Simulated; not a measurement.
CdGa2Se4, space group I-4 (No. 82), a = 5.864 Å, b = 5.864 Å, c = 10.995 Å, α = 90.00°, β = 90.00°, γ = 90.00°

```
site  Wyckoff       x       y       z
  Cd       2a  0.0000  0.0000  0.0000
 Ga1       2c  0.0000  0.5000  0.2500
 Ga2       2b  0.5000  0.5000  0.0000
  Se       8g  0.2725  0.2616  0.1378
```

Source: coordinates from a relaxation with DFT PBE, scalar-relativistic, plane waves, PAW.

Question: Describe the coordination of Ga2 (2b).

Answer: GaSe4: a slightly distorted tetrahedron (coordination number 4, S = 0.24; next best see-saw, S = 9.0). Bonds: 4 × Ga–Se 2.46 Å. The next neighbour, not counted, lies at 4.02 Å.

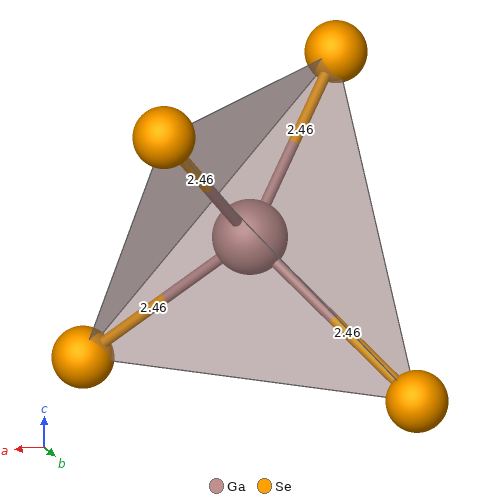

The polyhedron about Ga2 (2b). The shape measure S (0 to 100) is the computed least-squares distance from an ideal polyhedron; S = 0 means ideal.

The PBE cell relaxation behind this (7 atoms in its input) took 1.7 min of wall time on 4 threads of Arm Neoverse V2, with a peak memory of 1.1 GiB. The host was shared, and the program was a development build.
